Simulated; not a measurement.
**Al3Cu2: geometry relaxation (part 2 of 2)**

The same run, continued: Al3Cu2 (5 atoms in the cell); DFT PBE, scalar-relativistic, plane waves, PAW, no spin polarisation; cutoff 420 eV, 12×12×8 k-mesh, Gaussian smearing of 0.1 eV. The structure comes from a database or a generator, so it may or may not be a known phase.

Geometry of the input (Å; fractional positions):
```
4.1837  0.0000  0.0000
-2.0918  3.6232  0.0000
0.0000  0.0000  5.0902
Al 0.0000  0.0000  0.0000
Al 0.3333  0.6667  0.3512
Al 0.6667  0.3333  0.6488
Cu 0.3333  0.6667  0.8402
Cu 0.6667  0.3333  0.1598
```

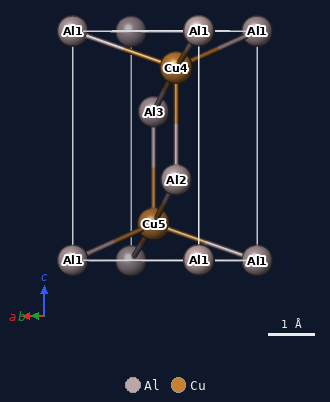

Figure 1. The geometry at step 1 of the log (ball-and-stick view of the cell of the calculation, seen at an oblique angle; atoms are numbered from 1 in the order of the input).

**Log, continued**
```
SCF iter   1: F=—  HF=-14863.656406 eV  |F-HF|=—  |Δ(HF+E_count)|=         —  Δρ=1.08e-4  dr2=7.15e-6  ethr=1.50e-8  ⟨swp⟩=2.0  Hψ=18158  notcnv=0
preconditioner: auto → Kerker (q_TF=auto, 2.512 Å⁻¹)  [metal: Δε(μ)=0.014 eV  Ē_g=7.240 eV  σ=0.100 eV  W_gap=0.08  n_scr=22 (ndim 8)  ℏωp=23.5 eV  f_vac=0.000  D(μ)=1.77/eV (n_scr^D=8)]
SCF iter   2: F=—  HF=-14863.656388 eV  |F-HF|=—  |Δ(HF+E_count)|=   1.81e-5  Δρ=5.96e-5  dr2=2.41e-6  ethr=1.50e-8  ⟨swp⟩=1.9  Hψ=5605  notcnv=0
SCF iter   3: F=—  HF=-14863.656387 eV  |F-HF|=—  |Δ(HF+E_count)|=   9.12e-7  Δρ=1.79e-5  dr2=1.37e-7  ethr=5.14e-9  ⟨swp⟩=2.0  Hψ=6554  notcnv=0
SCF iter   4: F=—  HF=-14863.656387 eV  |F-HF|=—  |Δ(HF+E_count)|=   3.43e-8  Δρ=4.32e-6  dr2=1.04e-8  ethr=2.91e-10  ⟨swp⟩=2.1  Hψ=5774  notcnv=0
iter 5 did not close the SCF: its close was put off for the readings that it lacked (scf_convergence_deferred on its scf_iter line)
SCF iter   5: F=-14863.656387 eV  HF=-14863.656387 eV  |F-HF|=6.08e-10  |Δ(HF+E_count)|=   1.09e-9  Δρ=9.82e-7  dr2=9.29e-10  ethr=2.22e-11  ⟨swp⟩=1.3  Hψ=4081  notcnv=0
SCF iter   6: F=-14863.656387 eV  HF=-14863.656387 eV  |F-HF|=4.00e-11  |Δ(HF+E_count)|=  1.20e-10  Δρ=2.18e-7  dr2=7.04e-11  ethr=1.98e-12  ⟨swp⟩=4.8  Hψ=18417  notcnv=0
SCF 2 converged in 6 iterations: F = -14863.656387 eV  dr2 = 7.04e-11
relax step   2: F+E_penalty+E_count = -14863.65638724 eV  Δ(F+E_penalty+E_count) = -2.309e-5 eV  max|allowed force component| = 2.770e-3 eV/Å  Δτ_max = 0.0012 Å  P = -2.757 GPa  Ω = 77.158 Å³  energy of the carried Pulay correction = -5.106e-18 eV  fix = [volume]  reactions: volume -2.757 GPa  (6 SCF iters, accepted)
Initial wavefunctions: pseudopotential atomic-orbital guess (no wavefunctions were taken with the density)
iter 1 solved again at ethr=1.20e-7 eV; its pass at ethr=3.10e-3 eV (dr2=5.66e-5 eV) is discarded
SCF iter   1: F=—  HF=-14863.656408 eV  |F-HF|=—  |Δ(HF+E_count)|=         —  Δρ=1.58e-6  dr2=1.31e-9  ethr=1.20e-7  ⟨swp⟩=3.0  Hψ=26336  notcnv=0
eigensolver tolerance schedule: the retry pair's looser diagonalisation over-reported the residual by 43216.48 of it (diagonalisation noise at an unbounded share of the residual, at the tolerance the schedule requests for it); recorded, not acted on — ethr = c·dr2/N_el stays at c = 1.0e-1
preconditioner: auto → Kerker (q_TF=auto, 2.512 Å⁻¹)  [metal: Δε(μ)=0.014 eV  Ē_g=7.240 eV  σ=0.100 eV  W_gap=0.08  n_scr=22 (ndim 8)  ℏωp=23.5 eV  f_vac=0.000  D(μ)=1.78/eV (n_scr^D=8)]
SCF iter   2: F=—  HF=-14863.656388 eV  |F-HF|=—  |Δ(HF+E_count)|=   1.98e-5  Δρ=7.61e-7  dr2=2.59e-10  ethr=2.79e-12  ⟨swp⟩=3.1  Hψ=8938  notcnv=0
iter 3 did not close the SCF: its close was put off for the readings that it lacked (scf_convergence_deferred on its scf_iter line)
SCF iter   3: F=-14863.656388 eV  HF=-14863.656388 eV  |F-HF|=4.91e-11  |Δ(HF+E_count)|=  7.82e-11  Δρ=5.40e-7  dr2=1.41e-10  ethr=1.00e-12  ⟨swp⟩=1.0  Hψ=3799  notcnv=0
iter 4 did not close the SCF: its close was put off for the readings that it lacked (scf_convergence_deferred on its scf_iter line)
SCF iter   4: F=-14863.656388 eV  HF=-14863.656388 eV  |F-HF|=9.09e-12  |Δ(HF+E_count)|=  6.55e-11  Δρ=2.67e-7  dr2=4.29e-11  ethr=1.00e-12  ⟨swp⟩=1.0  Hψ=3799  notcnv=0
iter 5 did not close the SCF: its close was put off for the readings that it lacked (scf_convergence_deferred on its scf_iter line)
SCF iter   5: F=-14863.656388 eV  HF=-14863.656388 eV  |F-HF|=1.46e-11  |Δ(HF+E_count)|=  1.46e-11  Δρ=4.19e-8  dr2=1.02e-12  ethr=1.00e-12  ⟨swp⟩=1.0  Hψ=3799  notcnv=0
iter 6 did not close the SCF: its close was put off for the readings that it lacked (scf_convergence_deferred on its scf_iter line)
SCF iter   6: F=-14863.656388 eV  HF=-14863.656388 eV  |F-HF|=1.82e-12  |Δ(HF+E_count)|=  3.64e-12  Δρ=1.71e-8  dr2=1.34e-13  ethr=1.00e-12  ⟨swp⟩=1.0  Hψ=3799  notcnv=0
SCF iter   7: F=-14863.656388 eV  HF=-14863.656388 eV  |F-HF|=9.09e-12  |Δ(HF+E_count)|=    0.00e0  Δρ=1.11e-8  dr2=7.04e-14  ethr=1.00e-12  ⟨swp⟩=3.0  Hψ=11622  notcnv=0
SCF 3 converged in 7 iterations: F = -14863.656388 eV  dr2 = 7.04e-14
relax step   3: F+E_penalty+E_count = -14863.65638778 eV  Δ(F+E_penalty+E_count) = -5.352e-7 eV  max|allowed force component| = 2.771e-3 eV/Å  Δτ_max = 0.0000 Å  P = -2.757 GPa  Ω = 77.158 Å³  fix = [volume]  reactions: volume -2.757 GPa  stress off target by 3.52e-3 GPa on what of the cell is left free  SCF on the basis re-selected at this cell (its energy is not comparable with the rows above)  (7 SCF iters)
basis re-selected at this cell: Δ(F+E_penalty+E_count) = -5.352e-7 eV, ΔP = -0.000 GPa vs the last step (what re-selecting the basis moved, of the pressure what is left beyond the Pulay correction that the steps carried, after the strain that the cell walked since its last selection, with what the two solves' SCF thresholds leave and, on support functions, any second-order correction that the steps lacked; it is no measure of the basis error at this ecutwfc). This SCF's stress stands 3.52e-3 GPa from its target on what of the cell is left free (relax.cell.stress_tol is 1.00e-1 GPa) and its largest allowed force component is 2.77e-3 eV/Å (relax.f_tol is 1.00e-2 eV/Å): within both
SCF converged after 7 iterations
Free energy (F): -14863.656388 eV
Harris-Foulkes:  -14863.656388 eV  (|F-HF|=9.09e-12)
Internal energy: -14863.647512 eV  (E = F + TS)
E sigma→0 (E₀):  -14863.651950 eV
Entropy (-TS):   -0.008876 eV (-1.775 meV/atom)
Fermi energy:    10.456708 eV
--- Per-component energies (eV) ---
  E_band       = -960.189823
  E_kinetic    = 666.990181
  E_local      = -11782.850449  (includes V_loc(G=0)·N_el)
  E_nonlocal   = 800.000284
  E_hartree    = 5287.627432
  E_xc         = -299.088659
  E_vxc        = -319.146655  (∫ρ·V_xc dr)
  E_paw        = -4719.876881  (= ΣΔE_a)
  E_vpaw       = -900.438668  (= ΣTr[D̂ρ^β])
  E_aug_tail   = 0.000609  (compensation charges beyond the density's cutoff)
  E_ewald      = -4816.450029
  E_smearing   = -0.008876  (= −TS)
  E_closure    = -0.000000  (closes the sum)
  Σ components = -14863.656388   (vs F -14863.656388, Δ=0.00e0)
--- Forces (eV/Å), atoms counted from 1 ---
  atom   1  Al     0.00000000     0.00000000     0.00000000
  atom   2  Al     0.00000000     0.00000000    -0.00246447
  atom   3  Al    -0.00000000    -0.00000000     0.00246447
  atom   4  Cu     0.00000000     0.00000000    -0.00277069
  atom   5  Cu    -0.00000000    -0.00000000     0.00277069
  max |Σ_I F_I| component: 1.16e-18 eV/Å
--- Stress (GPa, compression-positive) ---
       -2.754985       0.000000      -0.000000
        0.000000      -2.754985      -0.000000
       -0.000000      -0.000000      -2.760259
  P = ⅓ Tr σ = -2.7567 GPa (-27.567 kbar)
--- Band table (eV; the first three rows and the last of 131) ---
  k-point 0: bands = ["-103.5887", "-103.5878", "-60.9529", "-60.9485", "-60.9424", "-60.9424", "-60.9375", "-60.9375", "-0.3400", "4.3745", "4.8364", "5.4786", "5.4786", "5.8249", "5.8249", "6.2563", "6.2563", "6.6182", "6.6182", "7.0305", "7.0535", "10.3410", "10.3410", "11.7885", "11.7885", "12.6677", "13.1052", "15.5531", "15.5778"]
  k-point 1: bands = ["-103.5887", "-103.5878", "-60.9529", "-60.9485", "-60.9424", "-60.9424", "-60.9375", "-60.9375", "-0.2546", "3.7772", "5.1036", "5.4656", "5.4656", "5.8171", "5.8171", "6.2768", "6.2768", "6.5834", "6.6180", "6.6180", "8.0017", "10.4385", "10.4385", "11.8385", "11.8385", "12.6860", "13.1576", "14.8134", "14.8134"]
  k-point 2: bands = ["-103.5887", "-103.5878", "-60.9529", "-60.9486", "-60.9424", "-60.9424", "-60.9375", "-60.9375", "-0.0041", "2.8815", "5.2943", "5.4368", "5.4368", "5.7969", "5.7969", "6.3306", "6.3306", "6.4154", "6.6121", "6.6121", "9.3763", "10.7245", "10.7245", "11.9738", "11.9738", "12.7406", "13.3027", "13.8095", "13.8095"]
  k-point 130: bands = ["-103.5883", "-103.5883", "-60.9515", "-60.9515", "-60.9431", "-60.9392", "-60.9392", "-60.9369", "3.9406", "4.1045", "4.1045", "4.4563", "4.4563", "5.3679", "5.9904", "5.9904", "6.0290", "6.3415", "6.5835", "6.5835", "6.8516", "6.8989", "6.8989", "8.1952", "15.0281", "15.4205", "15.4205", "16.3285", "16.3285"]
--- Relaxed structure (2 steps of the walk, 2 accepted, 1 SCFs on fresh bases) ---
  F+E_penalty+E_count = -14863.65638778 eV   max|allowed force component| = 2.771e-3 eV/Å   (the final SCF, on the basis selected at the relaxed cell)
  cell:  # Å, volume = 77.1576 Å³
    - [4.184083604984106, 2.9725360421283596e-9, -1.5253905195207893e-20]
    - [-2.0920418050663447, 3.6235226919879415, 7.626952597603862e-21]
    - [-1.8559085326208492e-20, -1.3185216302479218e-29, 5.0891764646334465]
  atoms:
    - { symbol: Al, position: [-4.706235374819047e-36, 1.3288999953483034e-36, 4.2599762628720455e-21] }
    - { symbol: Al, position: [0.33333333333333326, 0.6666666666666665, 0.35095929092576034] }
    - { symbol: Al, position: [0.6666666666666666, 0.33333333333333326, 0.6490407090742397] }
    - { symbol: Cu, position: [0.33333333333333326, 0.6666666666666665, 0.8400468172855483] }
    - { symbol: Cu, position: [0.6666666666666666, 0.33333333333333326, 0.15995318271445172] }
```

**Trajectory as extended XYZ (Å, eV, eV/Å), 3 frames, from step=1 to step=3**
```
5
Lattice="4.1837 0.0000 0.0000 -2.0918 3.6232 0.0000 0.0000 0.0000 5.0902" Properties=species:S:1:pos:R:3:forces:R:3 step=1 energy=-14863.65636 pressure_GPa=-2.76
Al    0.0000    0.0000    0.0000    0.0000   0.0000   0.0000
Al    0.0000    2.4154    1.7876    0.0000   0.0000  -0.0110
Al    2.0918    1.2077    3.3026    0.0000   0.0000   0.0110
Cu    0.0000    2.4154    4.2766    0.0000   0.0000  -0.0034
Cu    2.0918    1.2077    0.8135    0.0000   0.0000   0.0034
5
Lattice="4.1841 0.0000 0.0000 -2.0920 3.6235 0.0000 0.0000 0.0000 5.0892" Properties=species:S:1:pos:R:3:forces:R:3 step=2 energy=-14863.65639 pressure_GPa=-2.76
Al    0.0000    0.0000    0.0000    0.0000   0.0000   0.0000
Al    0.0000    2.4157    1.7861    0.0000   0.0000  -0.0025
Al    2.0920    1.2078    3.3031    0.0000   0.0000   0.0025
Cu    0.0000    2.4157    4.2751    0.0000   0.0000  -0.0028
Cu    2.0920    1.2078    0.8140    0.0000   0.0000   0.0028
5
Lattice="4.1841 0.0000 0.0000 -2.0920 3.6235 0.0000 0.0000 0.0000 5.0892" Properties=species:S:1:pos:R:3:forces:R:3 step=3 energy=-14863.65639 pressure_GPa=-2.76
Al    0.0000    0.0000    0.0000    0.0000   0.0000   0.0000
Al    0.0000    2.4157    1.7861    0.0000   0.0000  -0.0025
Al    2.0920    1.2078    3.3031    0.0000   0.0000   0.0025
Cu    0.0000    2.4157    4.2751    0.0000   0.0000  -0.0028
Cu    2.0920    1.2078    0.8140    0.0000   0.0000   0.0028
```

**Summary**

```tsv
quantity	value
outcome	converged
space group (tolerance 0.01 Å)	P-3m1 (164)
electrons treated	47
free energy	−14863.6564 eV
Fermi energy	10.457 eV
gap on the k-point mesh	none (metallic)
pressure	−2.76 GPa
final volume	77.16 Å³
largest force (length of the vector) at the end	0.003 eV/Å
final cell	a = 4.184 Å, b = 4.184 Å, c = 5.089 Å, α = 90.00°, β = 90.00°, γ = 120.00°
hardware	1 thread of Intel Xeon (Sapphire Rapids), 32 GiB of memory available, shared host
wall time	38 s
peak memory	0.58 GiB
```
